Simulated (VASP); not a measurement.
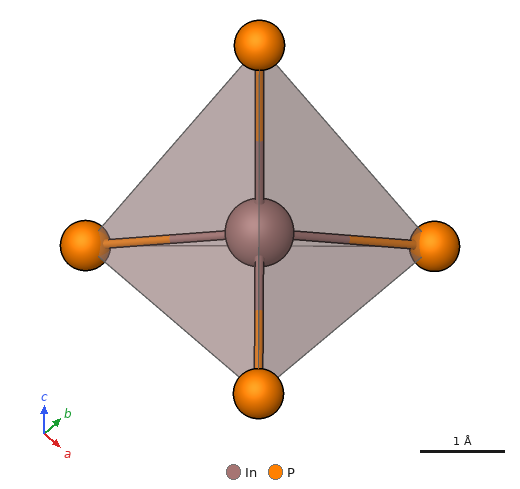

Coordination of In in InP (P6_3mc). The shape measure S (0 to 100) is the computed least-squares distance from an ideal polyhedron; S = 0 means ideal. Source: a cell listed in the Materials Project, as set up for an electronic-structure calculation.

Question: Name the coordination polyhedron and say how regular it is.

Answer: InP4: an essentially ideal tetrahedron (coordination number 4, S = 0.00; next best see-saw, S = 9.7).

Question: Does the central atom sit at the centroid of its ligands?

Answer: Yes, to within 0.01 Å; the site symmetry is 3m.

Question: How long are the bonds?

Answer: 3 × In–P 2.55 Å and 1 × In–P 2.56 Å. The next neighbour, not counted, lies at 4.17 Å.

The PBEsol single point behind this (4 atoms in its input) needed 77 s of wall time on one MPI rank of Intel Xeon Platinum 8375C (Ice Lake). Launch command: `mpirun -np 1 vasp_std > vasp.out`. The host was shared with other jobs.
